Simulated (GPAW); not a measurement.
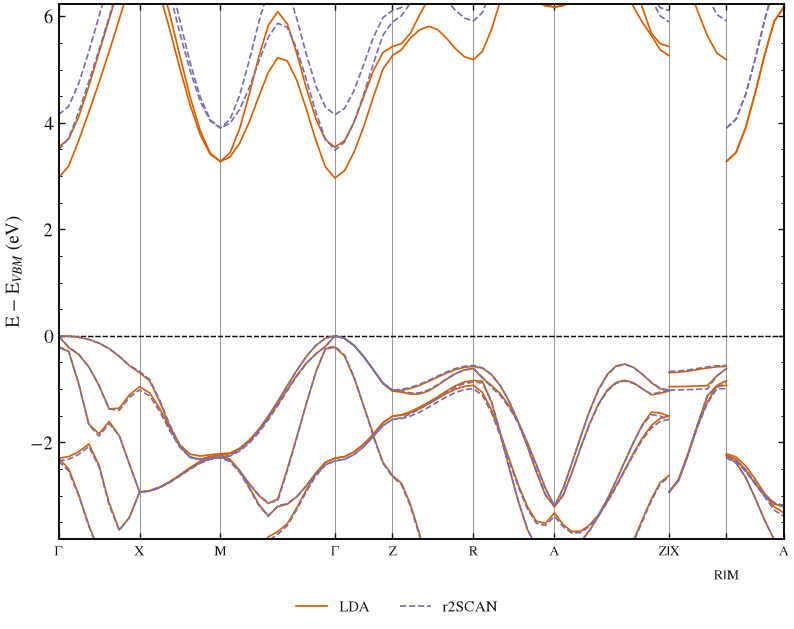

Band structures of AlGaN$_{2}$, space group P-4m2 (No. 115), 4 atoms in the cell (a = 3.141 Å, c = 4.424 Å (tetragonal axes)), by two methods on the same cell. Each is counted from its own valence-band top.

How do the methods compare?

Answer. LDA gives a gap of 2.96 eV along the path and r2SCAN gives a gap of 3.49 eV along the path. Over the top 3 filled bands the two differ by 0.02 eV on average.

Settings. LDA: the program's PAW data sets (release 1.2.1) made for this functional, no spin polarisation, no spin-orbit coupling, 7×7×5 k mesh, 800 eV cutoff, Fermi-Dirac smearing of 0.05 eV (GPAW). r2SCAN: GPAW PAW data sets (gpaw-data 1.2.1), no spin polarisation, no spin-orbit coupling, 7×7×5 k mesh, 800 eV cutoff, Fermi-Dirac smearing of 0.05 eV (GPAW).

LDA, GGA and most meta-GGA functionals understate gaps. The cell comes from a database of computed structures, and whether it is the stable form of this composition wasn't checked. The potentials hold the d shell of Ga in the core, which widens gaps. r2SCAN: the PAW data sets were made with another functional.

Wall time of the runs with 4 atoms in the input: LDA band structure, 32 s on one thread of Intel Xeon 6975P-C (Granite Rapids); r2SCAN band structure, 3 min on one thread of Arm Neoverse V1. This isn't a like-for-like benchmark. The hosts were shared with other jobs.
